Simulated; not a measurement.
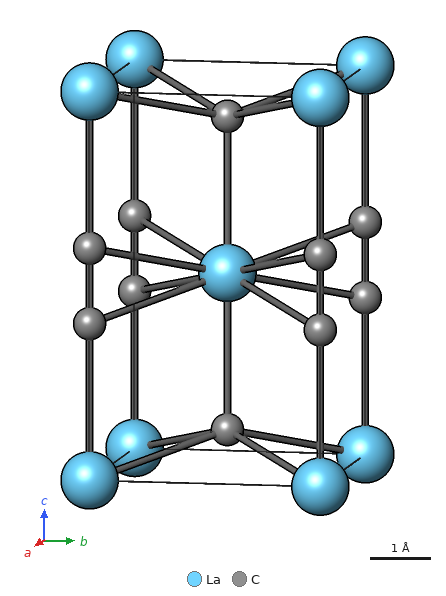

LaC2, space group I4/mmm (No. 139), a = 3.934 Å, b = 3.934 Å, c = 6.572 Å, α = 90.00°, β = 90.00°, γ = 90.00°. A ball-and-stick picture of a crystal structure, seen slightly off an axis. The parallelepiped is the conventional unit cell. This one geometry was run with four functionals. The cell is a structure as deposited in the Crystallography Open Database.

Alike in all runs: unnamed code; potentials built-in PAW; cutoff 420 eV; k mesh 6 × 6 × 6 on the run's cell of 3 atoms; occupations fermi-dirac, width 0.05 eV; no spin polarisation; no spin-orbit coupling. All runs are metallic.

| level | pressure (GPa) |
| --- | --- |
| PBE0 | 0.4 |
| PBEsol | -1.0 |
| HSE06 | 0.5 |
| LDA | ? |

Fill in the row of LDA.

Pressure -3.7 GPa. That is the lowest pressure of all.

Order the levels by the equilibrium volume that these pressures point to, smallest first.

LDA (-3.7 GPa), PBEsol (-1.0 GPa), PBE0 (0.4 GPa), HSE06 (0.5 GPa). A higher pressure at one volume points to a larger equilibrium volume, as long as the bulk moduli are alike; rows a few tenths of a GPa apart can't be told apart.

Notes on single rows: PBE0 and HSE06: the k mesh is coarse (spacing up to 0.38 Å⁻¹), so the values aren't converged, least of all with exact exchange; PBE0, PBEsol, HSE06 and LDA: the k mesh is coarse (spacing up to 0.38 Å⁻¹), so the values aren't converged.

Caveat: rows whose functional differs from that of their potentials carry a shift in pressure and volume, which can reorder them.

Time and hardware: 4 timed runs behind this (inputs of 3 atoms) took 1.8 s to 1.8 min of wall time each, on 2 threads of Arm Neoverse V2. Launch command: `dft run input.yaml --threads 2 --pin off --max-ram 5632MiB --backend cpu --events-out ev --progress --plain --runs-dir out`. The hosts were shared with other jobs. The program was a development build.
